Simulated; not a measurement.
# Run report: Bi2Se3, single-point calculation

- system: Bi2Se3 (slab, 5 atoms in the cell)
- method: DFT PBE+D3(BJ), scalar-relativistic, plane waves, PAW, no spin polarisation

The structure derives from an entry of the Crystallography Open Database. It belongs to a series of runs on one base structure; here: one layer taken out of the bulk. Figures and captions count atoms from 1; the log counts them from 0 in places.

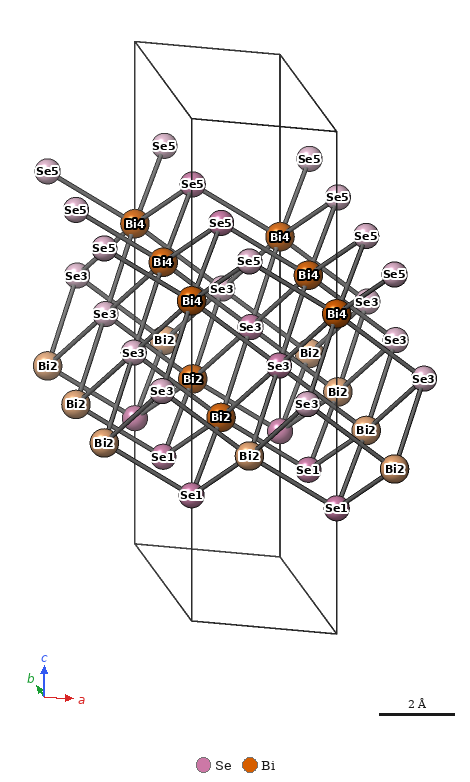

Figure 1. The structure (ball-and-stick view of the 1 × 2 repeat of the cell, with the vacuum cut short, seen slightly off an axis; neighbours outside the cell are drawn fainter; atoms are numbered from 1 in the order of the input). An atom can appear more than once, as a periodic image. Near neighbours in the periodic cell (some may lie outside the picture): Se has 3 Bi at 2.86 Å; Bi has 6 Se at 2.86 to 3.07 Å; Se has 6 Bi at 3.07 Å.

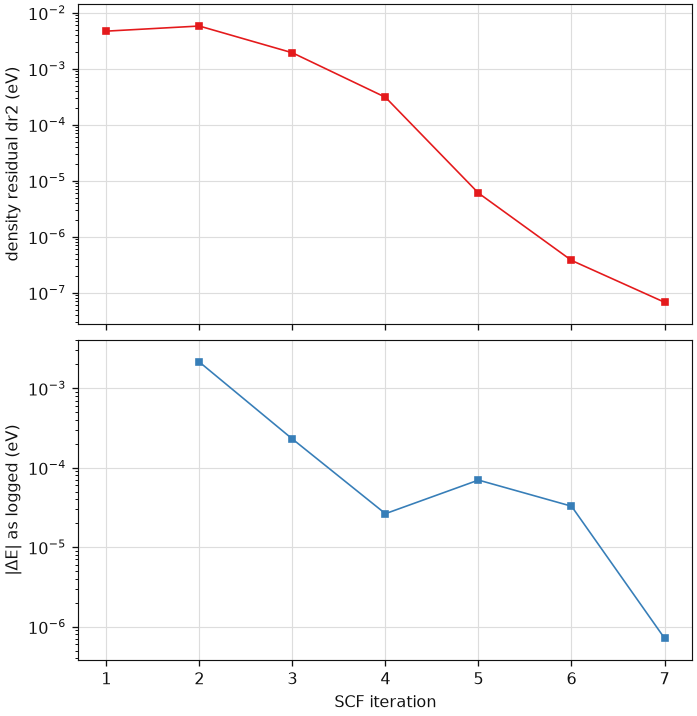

Figure 2. Convergence of the self-consistent field: density residual dr2 and size of the energy change against the SCF iteration. The residual falls almost steadily, with no more than small rises.

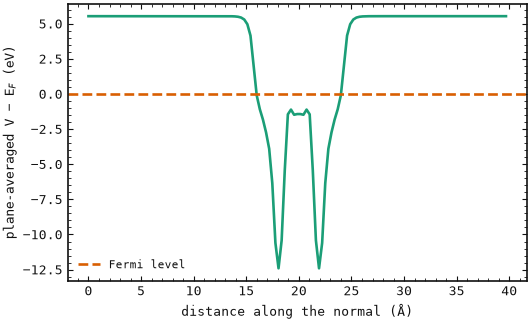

Figure 3. Plane average of the electrostatic potential energy of an electron across the cell, from the Fermi level. The vacuum level lies 5.54 eV above the Fermi level.

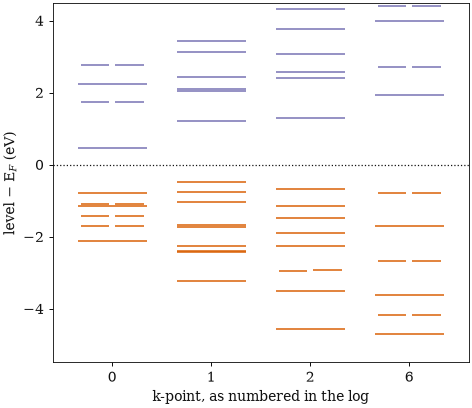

Figure 4. Kohn–Sham levels near the Fermi level (dotted) at the few k-points that the log prints; levels within 0.02 eV of each other stand side by side. Among these points the highest filled and lowest empty levels are 0.97 eV apart, which is the gap on the mesh.

These pictures come from the run below.

Input file
```yaml
crystal:
  lattice:
    - [4.1429474758, 0.0, 0.0]
    - [-2.0714737379, 3.5878977605, 0.0]
    - [0.0, 0.0, 39.9824371303]
  atoms:
    - { symbol: Se, position: [0.0, 0.0, 0.4125713805] }
    - { symbol: Bi, position: [0.3333333333, 0.6666666667, 0.451925487] }
    - { symbol: Se, position: [0.6666666667, 0.3333333333, 0.5] }
    - { symbol: Bi, position: [0.0, 0.0, 0.548074513] }
    - { symbol: Se, position: [0.3333333333, 0.6666666667, 0.5874286195] }
  periodic: [true, true, false]
basis:
  ecutwfc: 420
kpoints:
  mp_grid: { grid: [6, 6, 1] }
hamiltonian:
  xc: pbe
  dispersion: d3bj
scf:
  occupations: { method: gaussian, width: 0.1 }
output:
  forces: true
  stress: true
  eigenvalues: true
```

Launched with:
```bash
dft run input.yaml --threads 4 --pin off --max-ram 10240MiB --backend cpu --events-out ev --progress --plain --runs-dir out
```

Output
```
Engine: dft, x86_64-unknown-linux-gnu
Pseudopotentials: kind: paw
Pseudopotential: Se, paw, valence charge 16, recommended cutoff 420 eV (normal), Se.paw
Pseudopotential: Bi, paw, valence charge 15, recommended cutoff 420 eV (normal), Bi.paw
Functional definition: PBE
  parameter kappa = 0.804
  parameter beta = 0.06672455060314922
  exchange = pbe_x(kappa = kappa, mu = beta*pi^2/3)
  correlation = pbe_c(beta = beta)
Crystal: 5 atoms, lattice volume = 594.318 Å³
Basis set: ecut = 420 eV, 11401 PW (Γ), exchange–correlation on 60×60×540 points (8 copies of the dense FFT grid, shifted against one another)
Bands: 47, of which v1, the nominal top of the filled ones, is band 39 counted from 1 (38 counted from 0)
Symmetry: 12 space group operations
Space group: P-3m1 (ITA 164), of the structure as read, at distance tolerance 8.4e-5 Å
k-points: 7 of 36
Non-local potential: Se, projectors of the file, l = 0: 2, l = 1: 2, l = 2: 3, l = 3: 1
Non-local potential: Bi, projectors of the file, l = 0: 2, l = 1: 2, l = 2: 2, l = 3: 2
PAW form: soft (Blöchl's): semilocal exchange-correlation on the pseudo side does not see the compensation charge
PAW one-centre angular grid: Se, 590 points (default); XC on 64 Gauss nodes
PAW one-centre angular grid: Bi, 590 points (default); XC on 64 Gauss nodes
Initial density: superposition of atomic densities (neutral atoms: chi_scale 0, normalization atom), corrected by the library's trained network
Initial wavefunctions: pseudopotential atomic-orbital guess
Functional: x = pbe(κ = 0.804, μ = 0.2195149727645171), c = pbe(β = 0.06672455060314922)
SCF iter   1: F=—  HF=-41203.842036 eV  |F-HF|=—  |Δ(HF+E_count)|=         —  Δρ=5.92e-4  dr2=4.70e-3  ethr=1.77e-3  ⟨swp⟩=16.1  Hψ=1963  notcnv=0
preconditioner: auto → Resta (q_TF=auto, 1.945 Å⁻¹)  ε∞=1.8  [insulator: Δε(μ)=0.964 eV  Ē_g=9.217 eV  σ=0.100 eV  W_gap=1.00  n_scr=90 (ndim 8)  ℏωp=8.1 eV  f_vac=0.740  D(μ)=0.00/eV (n_scr^D=0)  ε∞_Penn≈1.8  vacuum switching on, ρ_ref=6.2e-3 e/Å³]
SCF iter   2: F=—  HF=-41203.844177 eV  |F-HF|=—  |Δ(HF+E_count)|=   2.14e-3  Δρ=4.36e-4  dr2=5.80e-3  ethr=6.03e-6  ⟨swp⟩=4.4  Hψ=834  notcnv=0  defer=6
SCF iter   3: F=—  HF=-41203.843947 eV  |F-HF|=—  |Δ(HF+E_count)|=   2.30e-4  Δρ=2.20e-4  dr2=1.93e-3  ethr=6.03e-6  ⟨swp⟩=2.0  Hψ=367  notcnv=0  defer=6
SCF iter   4: F=—  HF=-41203.843974 eV  |F-HF|=—  |Δ(HF+E_count)|=   2.64e-5  Δρ=1.08e-4  dr2=3.10e-4  ethr=2.47e-6  ⟨swp⟩=1.7  Hψ=341  notcnv=0  defer=6
SCF iter   5: F=—  HF=-41203.844043 eV  |F-HF|=—  |Δ(HF+E_count)|=   6.99e-5  Δρ=2.79e-5  dr2=6.02e-6  ethr=3.98e-7  ⟨swp⟩=2.3  Hψ=386  notcnv=0  defer=6
SCF iter   6: F=—  HF=-41203.844076 eV  |F-HF|=—  |Δ(HF+E_count)|=   3.28e-5  Δρ=8.43e-6  dr2=3.78e-7  ethr=7.72e-9  ⟨swp⟩=3.0  Hψ=594  notcnv=0  defer=6
SCF iter   7: F=-41203.844077 eV  HF=-41203.844077 eV  |F-HF|=3.02e-8  |Δ(HF+E_count)|=   7.15e-7  Δρ=2.43e-6  dr2=6.76e-8  ethr=1.28e-10  ⟨swp⟩=19.6  Hψ=2171  notcnv=0
SCF 1 converged in 7 iterations: F = -41203.844077 eV  dr2 = 6.76e-8
  greatest PAW one-centre occupation: 1.000 electrons in one spin orbital (limit 2), on the Se atom at site 4 (counted from 0), in its partial waves of l = 2
SCF converged after 7 iterations
Free energy (F): -41203.844077 eV
Harris-Foulkes:  -41203.844077 eV  (|F-HF|=3.02e-8)
Internal energy: -41203.844077 eV  (E = F + TS)
E sigma→0 (E₀):  -41203.844077 eV
Fermi energy:    -5.537717 eV
--- Per-component energies (eV) ---
  E_band       = -2462.730237
  E_kinetic    = 956.704134
  E_local      = -270603.274191  (includes V_loc(G=0)·N_el)
  E_nonlocal   = -663.337322
  E_hartree    = 134172.841151
  E_xc         = -616.265612
  E_vxc        = -583.816918  (∫ρ·V_xc dr)
  E_paw        = -27059.149272  (= ΣΔE_a)
  E_vpaw       = 85.294970  (= ΣTr[D̂ρ^β])
  E_aug_tail   = -0.002634  (compensation charges beyond the density's cutoff)
  E_ewald      = 122610.225765
  E_disp       = -1.586096  (pairwise vdW)
  E_smearing   = -0.000000  (= −TS)
  E_closure    = -0.000000  (closes the sum)
  Σ components = -41203.844077   (vs F -41203.844077, Δ=0.00e0)
--- Forces (eV/Å), atoms counted from 1 ---
  atom   1  Se    -0.00000000    -0.00000000     0.00024655
  atom   2  Bi     0.00000000     0.00000000    -0.02441131
  atom   3  Se     0.00000000     0.00000000     0.00000000
  atom   4  Bi     0.00000000    -0.00000000     0.02441131
  atom   5  Se     0.00000000     0.00000000    -0.00024655
  max |Σ_I F_I| component: 4.55e-18 eV/Å
--- 2D stress c σ (N/m, compression-positive) ---
       -0.398875       0.000000       0.000000
        0.000000      -0.398875       0.000000
        0.000000       0.000000       0.000000
  P = ½ c Tr σ = -0.3989 N/m
--- Band table (eV; the first three rows and the last of 7) ---
  k-point 0: bands = ["-52.6521", "-52.6521", "-52.6521", "-52.6521", "-52.6500", "-52.6422", "-52.6422", "-52.6422", "-52.6422", "-52.6417", "-52.6417", "-52.6377", "-52.6377", "-52.6108", "-52.6108", "-28.5217", "-28.5217", "-28.5199", "-28.5199", "-28.5110", "-28.5086", "-28.5004", "-28.5004", "-28.4976", "-28.4976", "-19.6776", "-19.1133", "-18.0225", "-15.1048", "-13.9228", "-7.6564", "-7.2477", "-7.2477", "-6.9684", "-6.9684", "-6.6827", "-6.6177", "-6.6177", "-6.3374", "-5.0638", "-3.8032", "-3.8032", "-3.2986", "-2.7803", "-2.7803", "-0.4738", "-0.4529"]
  k-point 1: bands = ["-52.6521", "-52.6521", "-52.6521", "-52.6521", "-52.6500", "-52.6422", "-52.6422", "-52.6422", "-52.6422", "-52.6417", "-52.6417", "-52.6377", "-52.6377", "-52.6108", "-52.6108", "-28.5253", "-28.5228", "-28.5155", "-28.5137", "-28.5077", "-28.5053", "-28.5034", "-28.5013", "-28.5006", "-28.4976", "-19.4320", "-18.8872", "-17.9042", "-15.1874", "-14.2987", "-8.7555", "-7.9771", "-7.9394", "-7.8035", "-7.2785", "-7.2173", "-6.5638", "-6.3037", "-6.0298", "-4.3225", "-3.5018", "-3.4431", "-3.1187", "-2.4113", "-2.1051", "-0.2677", "-0.1304"]
  k-point 2: bands = ["-52.6521", "-52.6521", "-52.6520", "-52.6520", "-52.6500", "-52.6422", "-52.6422", "-52.6422", "-52.6422", "-52.6417", "-52.6417", "-52.6377", "-52.6377", "-52.6108", "-52.6107", "-28.5347", "-28.5305", "-28.5125", "-28.5078", "-28.5077", "-28.5045", "-28.4974", "-28.4972", "-28.4953", "-28.4943", "-18.7515", "-18.2996", "-17.6990", "-15.6156", "-15.1586", "-10.1113", "-9.0418", "-8.4870", "-8.4741", "-7.8034", "-7.4454", "-7.0168", "-6.6826", "-6.2146", "-4.2486", "-3.1414", "-2.9559", "-2.4560", "-1.7678", "-1.2230", "-1.0254", "0.5899"]
  k-point 6: bands = ["-52.6520", "-52.6520", "-52.6520", "-52.6520", "-52.6499", "-52.6422", "-52.6422", "-52.6422", "-52.6422", "-52.6417", "-52.6417", "-52.6376", "-52.6376", "-52.6107", "-52.6107", "-28.5244", "-28.5244", "-28.5208", "-28.5108", "-28.5023", "-28.5023", "-28.5023", "-28.5006", "-28.4929", "-28.4929", "-17.7555", "-17.5997", "-17.5997", "-16.2138", "-16.2138", "-10.2266", "-9.7001", "-9.7001", "-9.1550", "-8.2049", "-8.2049", "-7.2493", "-6.3362", "-6.3362", "-3.5981", "-2.8390", "-2.8390", "-1.5431", "-1.1438", "-1.1438", "1.3388", "1.3388"]
```

Key numbers

| quantity | value |
| --- | --- |
| outcome | converged |
| electrons treated | 78 |
| free energy | −41203.8441 eV |
| vacuum level above the Fermi level, top face | 5.54 eV |
| vacuum level above the Fermi level, bottom face | 5.54 eV |
| Fermi energy | −5.538 eV |
| gap on the k-point mesh | 0.97 eV |
| vacuum level above the Fermi level (upper face) | 5.54 eV |
| largest force (length of the vector) | 0.024 eV/Å |
| hardware | 4 threads of AMD EPYC (Zen 3), 32 GiB of memory available, shared host |
| wall time | 3.6 s (CPU time 13 s) |
| peak memory | 1.2 GiB |

Spin–orbit coupling is left out, which matters for Bi.
